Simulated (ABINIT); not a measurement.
# Geometry relaxation of GaP (part 4 of 4)

Continued. System: GaP (4 atoms in the cell). Method: Kohn-Sham DFT of a periodic cell, LDA, PseudoDojo NC SR LDA v0.4.1 standard, no spin polarisation (ABINIT 10.8.3); cutoff 1088.46 eV, 6×6×3 k-mesh, fermi-dirac of 0.05 eV. The structure derives from a Materials Project entry.

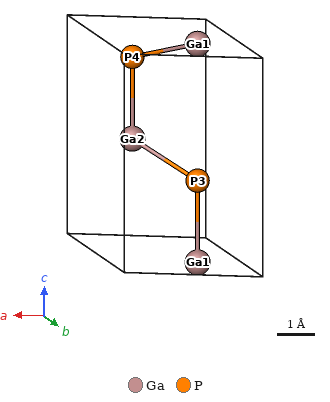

Fig. 1: The geometry at step 4 of the log (ball-and-stick view of the cell of the calculation, seen at an oblique angle; atoms are numbered from 1 in the order of the input).

The program's output, continued:
```
 Cartesian coordinates (xcart) [bohr]
  1.63281270724848E-16  4.14292602088145E+00  1.36188653245369E-03
  3.58787918004196E+00  2.07146301044073E+00  5.91681118258028E+00
  1.63281270724848E-16  4.14292602088145E+00  4.42339418691132E+00
  3.58787918004196E+00  2.07146301044073E+00  1.03388434829591E+01
 Reduced coordinates (xred)
  3.33333333333333E-01  6.66666666666667E-01  1.15112687498106E-04
  6.66666666666667E-01  3.33333333333333E-01  5.00115112687498E-01
  3.33333333333333E-01  6.66666666666667E-01  3.73884887312502E-01
  6.66666666666667E-01  3.33333333333333E-01  8.73884887312502E-01
 Cartesian forces (fcart) [Ha/bohr]; max,rms= 1.72394E-05 9.95319E-06 (free atoms)
 -0.00000000000000E+00 -0.00000000000000E+00 -1.72394314368284E-05
 -0.00000000000000E+00 -0.00000000000000E+00 -1.72394314368284E-05
 -3.00193522472281E-28 -1.73316811006375E-28  1.72394314368284E-05
  3.00193522472281E-28  1.73316811006375E-28  1.72394314368284E-05
 Gradient of E wrt nuclear positions in reduced coordinates (gred)
  0.00000000000000E+00 -0.00000000000000E+00  2.03957965114502E-04
  0.00000000000000E+00 -0.00000000000000E+00  2.03957965114502E-04
  2.15411617852351E-27 -1.04143155664223E-43 -2.03957965114502E-04
 -2.15411617852351E-27  1.04143155664223E-43 -2.03957965114502E-04
 Scale of Primitive Cell (acell) [bohr]
  7.17575836008391E+00  7.17575836014535E+00  1.18308985920957E+01
 Real space primitive translations (rprimd) [bohr]
  7.17575836008391E+00  0.00000000000000E+00  0.00000000000000E+00
 -3.58787918004196E+00  6.21438903132218E+00  0.00000000000000E+00
  0.00000000000000E+00  0.00000000000000E+00  1.18308985920957E+01
 Unitary Cell Volume (ucvol) [Bohr^3]=  5.27574717220377E+02
 Angles (23,13,12)= [degrees]
  9.00000000000000E+01  9.00000000000000E+01  1.19999999999717E+02
 Lengths [Bohr]
  7.17575836008391E+00  7.17575836014535E+00  1.18308985920957E+01
 Stress tensor in cartesian coordinates (strten) [Ha/bohr^3]
  2.52171459373673E-07  0.00000000000000E+00  0.00000000000000E+00
  0.00000000000000E+00  2.52171272639365E-07  0.00000000000000E+00
  0.00000000000000E+00  0.00000000000000E+00 -5.51052530370355E-07
 Total energy (etotal) [Ha]= -1.66696507837054E+02

 Difference of energy with previous step (new-old):
           Absolute (Ha)=-1.16377E-08
           Relative     =-6.98138E-11

--- Iteration: ( 8/50) Internal Cycle: (1/1)
--------------------------------------------------------------------------------

---SELF-CONSISTENT-FIELD CONVERGENCE--------------------------------------------

--- !BeginCycle
iteration_state: {dtset: 1, itime: 8, icycle: 1, }
solver: {iscf: 7, nstep: 80, nline: 4, wfoptalg: 0, }
tolerances: {tolvrs: 1.00E-12, }
...

     iter   Etot(hartree)      deltaE(h)  residm     vres2
 ETOT  1  -166.69650779846    -1.667E+02 3.723E-08 5.302E-04
 ETOT  2  -166.69650785170    -5.324E-08 1.032E-08 1.081E-05
 ETOT  3  -166.69650785278    -1.082E-09 4.606E-09 1.701E-06
 ETOT  4  -166.69650785293    -1.502E-10 6.975E-09 2.049E-07
 ETOT  5  -166.69650785295    -1.998E-11 3.022E-09 4.856E-09
 ETOT  6  -166.69650785296    -5.286E-12 4.638E-09 7.318E-11
 ETOT  7  -166.69650785296    -5.684E-14 1.998E-09 9.915E-12
 ETOT  8  -166.69650785296     0.000E+00 3.071E-09 4.837E-13

 At SCF step    8       vres2   =  4.84E-13 < tolvrs=  1.00E-12 =>converged.

 Cartesian components of stress tensor (hartree/bohr^3)
  sigma(1 1)=  8.43167408E-09  sigma(3 2)=  0.00000000E+00
  sigma(2 2)=  8.43148735E-09  sigma(3 1)=  0.00000000E+00
  sigma(3 3)= -2.10246526E-08  sigma(2 1)=  0.00000000E+00

--- !ResultsGS
iteration_state: {dtset: 1, itime: 8, icycle: 1, }
comment   : Summary of ground state results
lattice_vectors:
- [  7.1754840,   0.0000000,   0.0000000, ]
- [ -3.5877420,   6.2141514,   0.0000000, ]
- [  0.0000000,   0.0000000,  11.8318376, ]
lattice_lengths: [   7.17548,    7.17548,   11.83184, ]
lattice_angles: [ 90.000,  90.000, 120.000, ] # degrees, (23, 13, 12)
lattice_volume:   5.2757625E+02
convergence: {deltae:  0.000E+00, res2:  4.837E-13, residm:  3.071E-09, diffor: null, }
etotal    :  -1.66696508E+02
entropy   :   0.00000000E+00
fermie    :   1.94994727E-01
cartesian_stress_tensor: # hartree/bohr^3
- [  8.43167408E-09,   0.00000000E+00,   0.00000000E+00, ]
- [  0.00000000E+00,   8.43148735E-09,   0.00000000E+00, ]
- [  0.00000000E+00,   0.00000000E+00,  -2.10246526E-08, ]
pressure_GPa:   4.0812E-05
xred      :
- [  3.3333E-01,   6.6667E-01,   1.1755E-04, Ga]
- [  6.6667E-01,   3.3333E-01,   5.0012E-01, Ga]
- [  3.3333E-01,   6.6667E-01,   3.7388E-01,  P]
- [  6.6667E-01,   3.3333E-01,   8.7388E-01,  P]
cartesian_forces: # hartree/bohr
- [  6.00409999E-28,   3.46646875E-28,  -2.80593244E-06, ]
- [ -6.00409999E-28,  -3.46646875E-28,  -2.80593244E-06, ]
- [  1.50102500E-28,   8.66617187E-29,   2.80593244E-06, ]
- [ -1.50102500E-28,  -8.66617187E-29,   2.80593244E-06, ]
force_length_stats: {min:   2.80593244E-06, max:   2.80593244E-06, mean:   2.80593244E-06, }
...

 Integrated electronic density in atomic spheres:
 ------------------------------------------------
 Atom  Sphere_radius  Integrated_density
    1        2.00000         10.87932285
    2        2.00000         10.88293843
    3        2.00000          2.81533691
    4        2.00000          2.82412728

---OUTPUT-----------------------------------------------------------------------

 Cartesian coordinates (xcart) [bohr]
 -1.32773126209418E-16  4.14276763094039E+00  1.39085421844449E-03
  3.58774201032929E+00  2.07138381547019E+00  5.91730963154246E+00
 -1.32773126209418E-16  4.14276763094039E+00  4.42371639121993E+00
  3.58774201032929E+00  2.07138381547019E+00  1.03396351685440E+01
 Reduced coordinates (xred)
  3.33333333333333E-01  6.66666666666667E-01  1.17551835209071E-04
  6.66666666666667E-01  3.33333333333333E-01  5.00117551835209E-01
  3.33333333333333E-01  6.66666666666667E-01  3.73882448164791E-01
  6.66666666666667E-01  3.33333333333333E-01  8.73882448164791E-01
 Cartesian forces (fcart) [Ha/bohr]; max,rms= 2.80593E-06 1.62001E-06 (free atoms)
  6.00409999470892E-28  3.46646874814705E-28 -2.80593243867488E-06
 -6.00409999470892E-28 -3.46646874814705E-28 -2.80593243867488E-06
  1.50102499867723E-28  8.66617187036763E-29  2.80593243867488E-06
 -1.50102499867723E-28 -8.66617187036763E-29  2.80593243867488E-06
 Gradient of E wrt nuclear positions in reduced coordinates (gred)
 -4.30823235704702E-27 -4.49446610137977E-43  3.31993368037186E-05
  4.30823235704702E-27  4.49446610137977E-43  3.31993368037186E-05
 -1.07705808926175E-27 -1.12361652534494E-43 -3.31993368037186E-05
  1.07705808926175E-27  1.12361652534494E-43 -3.31993368037186E-05
 Scale of Primitive Cell (acell) [bohr]
  7.17548402065859E+00  7.17548402072003E+00  1.18318375546481E+01
 Real space primitive translations (rprimd) [bohr]
  7.17548402065859E+00  0.00000000000000E+00  0.00000000000000E+00
 -3.58774201032930E+00  6.21415144641058E+00  0.00000000000000E+00
  0.00000000000000E+00  0.00000000000000E+00  1.18318375546481E+01
 Unitary Cell Volume (ucvol) [Bohr^3]=  5.27576246043672E+02
 Angles (23,13,12)= [degrees]
  9.00000000000000E+01  9.00000000000000E+01  1.19999999999717E+02
 Lengths [Bohr]
  7.17548402065859E+00  7.17548402072003E+00  1.18318375546481E+01
 Stress tensor in cartesian coordinates (strten) [Ha/bohr^3]
  8.43167407768575E-09  0.00000000000000E+00  0.00000000000000E+00
  0.00000000000000E+00  8.43148735031607E-09  0.00000000000000E+00
  0.00000000000000E+00  0.00000000000000E+00 -2.10246525848834E-08
 Total energy (etotal) [Ha]= -1.66696507852956E+02

 Difference of energy with previous step (new-old):
           Absolute (Ha)=-1.59025E-08
           Relative     =-9.53980E-11

 At Broyd/MD step   8, gradients are converged :
  max grad (force/stress) = 2.8059E-06 < tolmxf= 2.0000E-05 ha/bohr (free atoms)

================================================================================

 ----iterations are completed or convergence reached----

 Mean square residual over all n,k,spin=   10.167E-12; max=  30.709E-10
 reduced coordinates (array xred) for    4 atoms
       0.333333333333      0.666666666667      0.000117551835
       0.666666666667      0.333333333333      0.500117551835
       0.333333333333      0.666666666667      0.373882448165
       0.666666666667      0.333333333333      0.873882448165
 rms dE/dt=  1.9168E-05; max dE/dt=  3.3228E-05; dE/dt below (all hartree)
    1      -0.000000000000      0.000000000000      0.000033228038
    2       0.000000000000      0.000000000000      0.000033228038
    3      -0.000000000000      0.000000000000     -0.000033170636
    4       0.000000000000      0.000000000000     -0.000033170636

 cartesian coordinates (angstrom) at end:
    1     -0.00000000000000     2.19225821887301     0.00073600835559
    2      1.89855130917758     1.09612910943651     3.13130540474479
    3     -0.00000000000000     2.19225821887301     2.34092990014353
    4      1.89855130917758     1.09612910943651     5.47149929653273

 cartesian forces (hartree/bohr) at end:
    1      0.00000000000000     0.00000000000000    -0.00000280593244
    2     -0.00000000000000    -0.00000000000000    -0.00000280593244
    3      0.00000000000000     0.00000000000000     0.00000280593244
    4     -0.00000000000000    -0.00000000000000     0.00000280593244
 frms,max,avg= 1.6200058E-06 2.8059324E-06   0.000E+00  0.000E+00 -2.426E-09 h/b

 cartesian forces (eV/Angstrom) at end:
    1      0.00000000000000     0.00000000000000    -0.00014428684729
    2     -0.00000000000000    -0.00000000000000    -0.00014428684729
    3      0.00000000000000     0.00000000000000     0.00014428684729
    4     -0.00000000000000    -0.00000000000000     0.00014428684729
 frms,max,avg= 8.3304050E-05 1.4428685E-04   0.000E+00  0.000E+00 -1.247E-07 e/A
 length scales=  7.175484020659  7.175484020720 11.831837554648 bohr
              =  3.797102618355  3.797102618388  6.261138792778 angstroms
 Fermi (or HOMO) energy (hartree) =   0.19499   Average Vxc (hartree)=  -0.37896
 Eigenvalues (hartree) for nkpt=  14  k points:
 kpt#   1, nband= 22, wtk=  0.00926, kpt=  0.0000  0.0000  0.0000 (reduced coord)
  -0.37787   -0.37461   -0.37441   -0.37441   -0.37383   -0.37383   -0.37099   -0.37099
  -0.37015   -0.37015   -0.30246   -0.22227   -0.08704    0.12355    0.12355    0.16445
   0.17189    0.17189    0.21920    0.24170    0.30146    0.30146
      occupation numbers for kpt#   1
   2.00000    2.00000    2.00000    2.00000    2.00000    2.00000    2.00000    2.00000
   2.00000    2.00000    2.00000    2.00000    2.00000    2.00000    2.00000    2.00000
   1.99999    1.99999    0.00000    0.00000    0.00000    0.00000
 prteigrs : prtvol=0 or 1, do not print more k-points.

--- !EnergyTerms
iteration_state     : {dtset: 1, itime: 8, icycle: 1, }
comment             : Components of total free energy in Hartree
kinetic             :  1.30178595694035E+02
hartree             :  5.16982622262332E+01
xc                  : -4.53067643825489E+01
Ewald energy        : -9.75150652281093E+01
psp_core            :  4.31466239394494E+00
local_psp           : -1.36180599247887E+02
non_local_psp       : -7.38855993017223E+01
internal            : -1.66696507846054E+02
'-kT*entropy'       : -6.90235707531452E-09
total_energy        : -1.66696507852956E+02
total_energy_eV     : -4.53604306104299E+03
band_energy         : -7.86907379895006E+00
...

 rms coord change=  3.6409E-05   atom, delta coord (reduced):
     1        0.000000000000      0.000000000000      0.000063061835
     2        0.000000000000      0.000000000000      0.000063061835
     3        0.000000000000      0.000000000000     -0.000063061835
     4        0.000000000000      0.000000000000     -0.000063061835

 Cartesian components of stress tensor (hartree/bohr^3)
  sigma(1 1)=  8.43167408E-09  sigma(3 2)=  0.00000000E+00
  sigma(2 2)=  8.43148735E-09  sigma(3 1)=  0.00000000E+00
  sigma(3 3)= -2.10246526E-08  sigma(2 1)=  0.00000000E+00

-Cartesian components of stress tensor (GPa)         [Pressure=  4.0812E-05 GPa]
- sigma(1 1)=  2.48068416E-04  sigma(3 2)=  0.00000000E+00
- sigma(2 2)=  2.48062922E-04  sigma(3 1)=  0.00000000E+00
- sigma(3 3)= -6.18566635E-04  sigma(2 1)=  0.00000000E+00

== END DATASET(S) ==============================================================
================================================================================

 -outvars: echo values of variables after computation  --------
            acell      7.1754840207E+00  7.1754840207E+00  1.1831837555E+01 Bohr
           etotal     -1.6669650785E+02
            fcart      6.0040999947E-28  3.4664687481E-28 -2.8059324387E-06
                      -6.0040999947E-28 -3.4664687481E-28 -2.8059324387E-06
                       1.5010249987E-28  8.6661718704E-29  2.8059324387E-06
                      -1.5010249987E-28 -8.6661718704E-29  2.8059324387E-06
            rprim      1.0000000000E+00  0.0000000000E+00  0.0000000000E+00
                      -5.0000000000E-01  8.6602540379E-01  0.0000000000E+00
                       0.0000000000E+00  0.0000000000E+00  1.0000000000E+00
           strten      8.4316740777E-09  8.4314873503E-09 -2.1024652585E-08
                       0.0000000000E+00  0.0000000000E+00  0.0000000000E+00
           xangst     -7.0260512563E-17  2.1922582189E+00  7.3600835559E-04
                       1.8985513092E+00  1.0961291094E+00  3.1313054047E+00
                      -7.0260512563E-17  2.1922582189E+00  2.3409299001E+00
                       1.8985513092E+00  1.0961291094E+00  5.4714992965E+00
             xred      3.3333333333E-01  6.6666666667E-01  1.1755183521E-04
                       6.6666666667E-01  3.3333333333E-01  5.0011755184E-01
                       3.3333333333E-01  6.6666666667E-01  3.7388244816E-01
                       6.6666666667E-01  3.3333333333E-01  8.7388244816E-01
 Calculation completed.
```

Trajectory as extended XYZ (Å, eV, eV/Å), 8 frames, from step=0 to step=7:
```
4
Lattice="3.8417 0.0000 0.0000 -1.9209 3.3270 0.0000 0.0000 0.0000 6.3329" Properties=species:S:1:pos:R:3:forces:R:3 step=0 energy=-4536.01726
Ga    0.0000    2.2180    0.0003    0.0000   0.0000  -0.0063
Ga    1.9209    1.1090    3.1668    0.0000   0.0000  -0.0063
P     0.0000    2.2180    2.3682    0.0000   0.0000   0.0063
P     1.9209    1.1090    5.5346    0.0000   0.0000   0.0063
4
Lattice="3.8304 0.0000 0.0000 -1.9152 3.3172 0.0000 0.0000 0.0000 6.3141" Properties=species:S:1:pos:R:3:forces:R:3 step=1 energy=-4536.02864
Ga    0.0000    2.2115    0.0003    0.0000   0.0000  -0.0023
Ga    1.9152    1.1057    3.1573    0.0000   0.0000  -0.0023
P     0.0000    2.2115    2.3612    0.0000   0.0000   0.0023
P     1.9152    1.1057    5.5183    0.0000   0.0000   0.0023
4
Lattice="3.7959 0.0000 0.0000 -1.8979 3.2873 0.0000 0.0000 0.0000 6.2567" Properties=species:S:1:pos:R:3:forces:R:3 step=2 energy=-4536.04301
Ga    0.0000    2.1916    0.0002    0.0000   0.0000   0.0084
Ga    1.8979    1.0958    3.1286    0.0000   0.0000   0.0084
P     0.0000    2.1916    2.3398    0.0000   0.0000  -0.0084
P     1.8979    1.0958    5.4682    0.0000   0.0000  -0.0084
4
Lattice="3.7976 0.0000 0.0000 -1.8988 3.2889 0.0000 0.0000 0.0000 6.2598" Properties=species:S:1:pos:R:3:forces:R:3 step=3 energy=-4536.04305
Ga    0.0000    2.1926    0.0003    0.0000   0.0000   0.0064
Ga    1.8988    1.0963    3.1302    0.0000   0.0000   0.0064
P     0.0000    2.1926    2.3409    0.0000   0.0000  -0.0064
P     1.8988    1.0963    5.4708    0.0000   0.0000  -0.0064
4
Lattice="3.7976 0.0000 0.0000 -1.8988 3.2888 0.0000 0.0000 0.0000 6.2598" Properties=species:S:1:pos:R:3:forces:R:3 step=4 energy=-4536.04306
Ga    0.0000    2.1925    0.0003    0.0000   0.0000   0.0052
Ga    1.8988    1.0963    3.1303    0.0000   0.0000   0.0052
P     0.0000    2.1925    2.3408    0.0000   0.0000  -0.0052
P     1.8988    1.0963    5.4708    0.0000   0.0000  -0.0052
4
Lattice="3.7973 0.0000 0.0000 -1.8987 3.2886 0.0000 0.0000 0.0000 6.2605" Properties=species:S:1:pos:R:3:forces:R:3 step=5 energy=-4536.04306
Ga    0.0000    2.1924    0.0007    0.0000   0.0000  -0.0009
Ga    1.8987    1.0962    3.1309    0.0000   0.0000  -0.0009
P     0.0000    2.1924    2.3407    0.0000   0.0000   0.0009
P     1.8987    1.0962    5.4709    0.0000   0.0000   0.0009
4
Lattice="3.7972 0.0000 0.0000 -1.8986 3.2885 0.0000 0.0000 0.0000 6.2606" Properties=species:S:1:pos:R:3:forces:R:3 step=6 energy=-4536.04306
Ga    0.0000    2.1923    0.0007    0.0000   0.0000  -0.0009
Ga    1.8986    1.0962    3.1310    0.0000   0.0000  -0.0009
P     0.0000    2.1923    2.3408    0.0000   0.0000   0.0009
P     1.8986    1.0962    5.4711    0.0000   0.0000   0.0009
4
Lattice="3.7971 0.0000 0.0000 -1.8986 3.2884 0.0000 0.0000 0.0000 6.2611" Properties=species:S:1:pos:R:3:forces:R:3 step=7 energy=-4536.04306
Ga    0.0000    2.1923    0.0007    0.0000   0.0000  -0.0001
Ga    1.8986    1.0961    3.1313    0.0000   0.0000  -0.0001
P     0.0000    2.1923    2.3409    0.0000   0.0000   0.0001
P     1.8986    1.0961    5.4715    0.0000   0.0000   0.0001
```

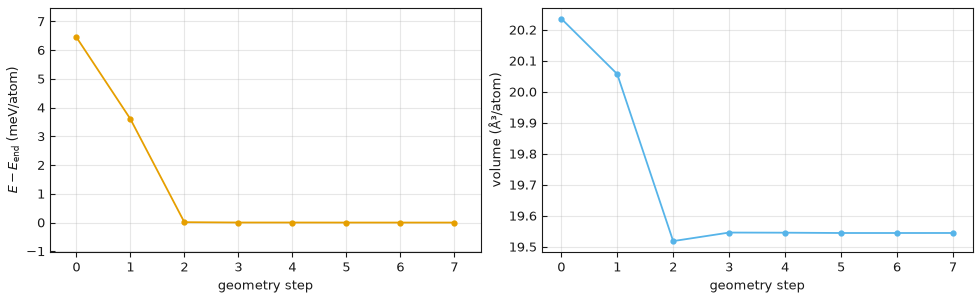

Fig. 2: Progress of the relaxation, step by step (steps are counted from 0).

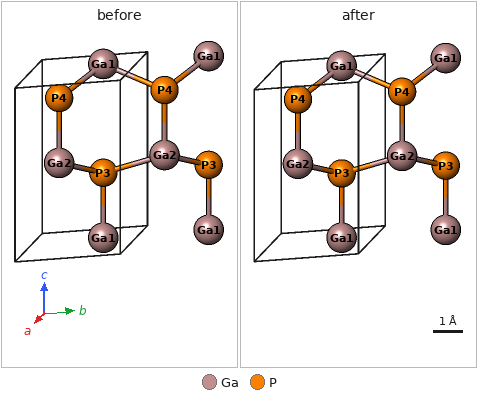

Fig. 3: Before (left) and after (right) the relaxation, at one scale (ball-and-stick view of the cell of the calculation, repeated 1 × 2 × 1, seen slightly off an axis). After 7 geometry steps the energy has fallen by 6.5 meV per atom. The largest force component goes from 0.0063 to 0.00014 eV/Å. No atom moves by more than 0.005 Å relative to the cell. Cell: a = b 3.842 → 3.797 Å (−1.2 %), c 6.333 → 6.261 Å (−1.1 %). Volume −3.4 %. Among the contacts that change: Ga1–P3 2.368 → 2.340 Å, Ga1–P4 2.357 → 2.330 Å. The space group stays P6_3mc (No. 186). (Atoms are counted from 1 in the order of the input.)

The run was set up as follows.

Input file:
```
# Pseudopotentials
pp_dirpath "./"
pseudos "Ga.upf, P.upf"

# Structure
acell 3*1.0 Angstrom
rprim
     3.8417188846     0.0000000000     0.0000000000
    -1.9208594423     3.3270261483     0.0000000000
     0.0000000000     0.0000000000     6.3329327300
ntypat 2
znucl 31 15
natom 4
typat 1 1 2 2
chkprim 0
chksymtnons 0
tolsym 1.0e-6
xred
            1/3            2/3   0.0000544900
            2/3            1/3   0.5000544900
            1/3            2/3   0.3739455100
            2/3            1/3   0.8739455100

# Plane-wave basis
ecut 40.0
ecutsm 0.5

# k points
kptopt 1
ngkpt 6 6 3
nshiftk 1
shiftk 0.0 0.0 0.0

# Exchange and correlation
ixc 7

# Bands and occupations
nband 22
occopt 3
tsmear 0.05 eV

# SCF cycle
nstep 80
tolvrs 1.0e-12

# Output
iomode 3
prteig 0
prtebands 0
prtwf 0
prtden 0

# Relaxation
ionmov 2
optcell 2
ntime 50
tolmxf 2.0e-5
dilatmx 1.08
```

Launched with:
```bash
mpirun --bind-to none -np 4 abinit run.abi > log 2>&1
```

Results in brief:

- outcome: converged
- space group (tolerance 0.01 Å): P6₃mc (186)
- electrons treated: 36
- free energy: −4536.0431 eV
- Fermi energy: 5.306 eV
- gap on the k-point mesh: 1.29 eV
- pressure: 0.00 GPa
- final volume: 78.18 Å³
- largest force (length of the vector) at the end: under 0.001 eV/Å
- final cell: a = 3.797 Å, b = 3.797 Å, c = 6.261 Å, α = 90.00°, β = 90.00°, γ = 120.00°
- hardware: 4 threads of Arm Neoverse V2, 24 GiB of memory available, shared host
- wall time: 3.4 min (CPU time 14 min)
- peak memory: 0.44 GiB
